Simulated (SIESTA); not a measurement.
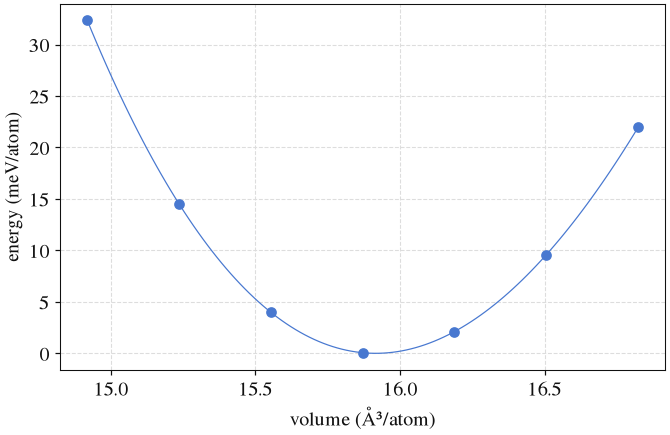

Plotted: energy against volume for SiO₂, space group P6_322 (No. 182).

Structure:
```xyz
12
Lattice="5.0691 0.0000 0.0000 -2.5345 4.3899 0.0000 0.0000 0.0000 8.5585" Properties=species:S:1:pos:R:3 pbc="T T T"
Si    0.0000    2.9266    3.7411
Si    0.0000    2.9266    0.5381
Si    2.5345    1.4633    4.8174
Si    2.5345    1.4633    8.0204
O     2.1354    0.0000    0.0000
O     0.0000    2.9266    2.1396
O     2.5345    1.4633    6.4189
O    -1.4668    2.5406    4.2792
O     1.4668    2.5406    0.0000
O     2.9337    0.0000    4.2792
O     1.0677    1.8493    4.2792
O    -1.0677    1.8493    0.0000
```

Calculation (SIESTA 5.4.2): DFT in numerical atomic orbitals with pseudopotentials, no spin polarisation; energies at scaled volumes of the given cell, shape and fractions fixed, counted from the fit's minimum, third-order Birch-Murnaghan fit. Level: LDA.

- k mesh: 4×4×2
- occupations: Fermi–Dirac
- smearing width: 0.05 eV
- potentials: PseudoDojo 0.4 standard, converted to PSML, two zetas on semicore shells
- program settings: basis DZP, mesh cutoff 800 Ry

This calculation gives: equilibrium volume 15.92 Å³/atom and bulk modulus 149 GPa.

Now the level changes from LDA to PBEsol. Predict the effect.

The equilibrium volume rises from 15.92 to 16.36 Å³/atom (+2.8 %) and the bulk modulus falls from 149 to 141 GPa (−5.4 %).

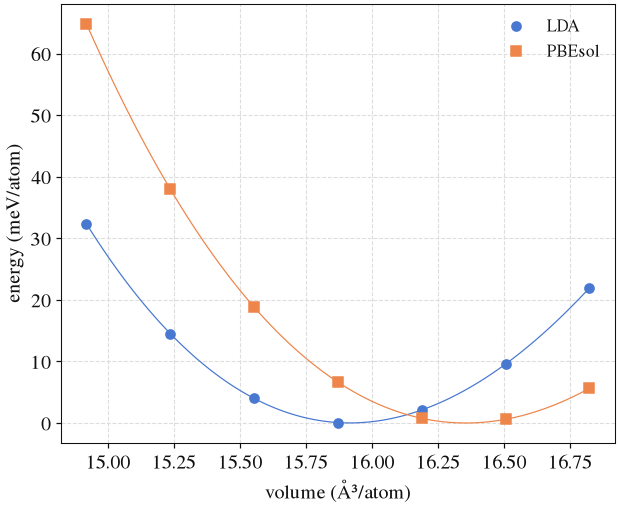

The two results together.

For both, limits of the calculation: mulliken charges mean little with such far-reaching orbitals; the atomic fractions, and in a volume scan the shape, are frozen while scaling, which makes layered, chain and framework solids too stiff.

V0 and the bulk modulus come from third-order Birch–Murnaghan fits.

Wall times with 12 atoms in the input: LDA single point (7 runs), 5.7 to 8.1 min each; PBEsol single point (7 runs), 6.3 to 8.6 min each; LDA equation of state, 46 min; PBEsol equation of state, 49 min. They ran on one thread of Intel Xeon at 2.5 GHz (Skylake/Cascade Lake). The times give a sense of scale, and aren't a controlled comparison. The hosts were shared with other jobs.
